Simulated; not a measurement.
Cell and atoms:

```
CELL_PARAMETERS angstrom
4.65354 0.00000 0.00000
0.00000 4.65354 0.00000
0.00000 0.00000 4.65354
ATOMIC_POSITIONS crystal
Hf 0.00000 0.00000 0.00000
N 0.50000 0.00000 0.00000
Hf 0.00000 0.50000 0.50000
N 0.50000 0.50000 0.50000
Hf 0.50000 0.00000 0.50000
N 0.00000 0.00000 0.50000
Hf 0.50000 0.50000 0.00000
N 0.00000 0.50000 0.00000
```

Work out the structure from the coordinates.

Answer. The formula is HfN. Space group Fm-3m (No. 225), lattice face-centred cubic. In terms of structure types, this is rock salt (NaCl type). In the cell are 4 Hf, 4 N, which makes 4 formula units. The coordination shell of Hf holds six N in an octahedral arrangement at 2.33 Å. N is linked to six Hf in an octahedral arrangement at 2.33 Å. Not all metal-metal contacts are counted. The bonds build a three-dimensional framework.

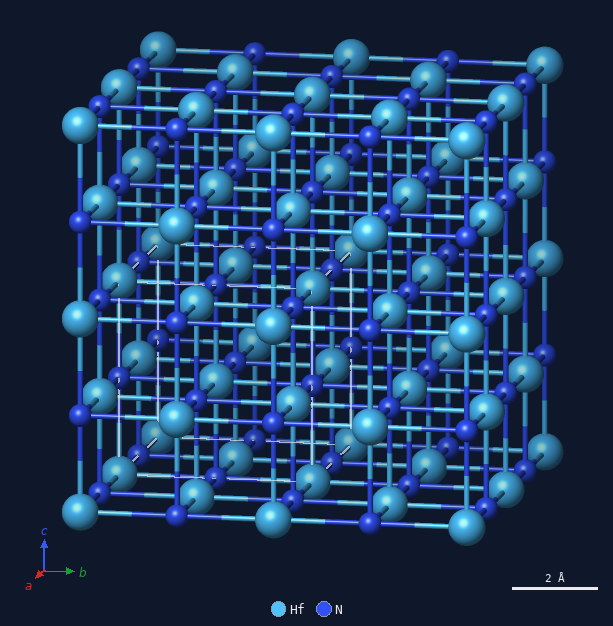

This ball-and-stick model is shown slightly off an axis. Shown are 2×2×2 repeats of the conventional unit cell, one of them outlined in solid lines.

It derives from a structure as deposited in the Crystallography Open Database. The cell was then strained or its atoms displaced on purpose. It went into a calculation with the program.

At this level of theory the run's own cell isn't at rest (stretched, at -20 GPa), so its distances can differ from those at equilibrium, the more so the softer the solid.

Cost: the r2SCAN single point behind this (2 atoms in its input) took 30 s of wall time on one thread of Intel Xeon at 2.5 GHz (Skylake/Cascade Lake), with a peak memory of 0.47 GiB. Command: `dft run input.yaml --threads 1 --pin off --max-ram 2560MiB --backend cpu --events-out ev --progress --plain --runs-dir out`. The host was shared, and the program was a development build.
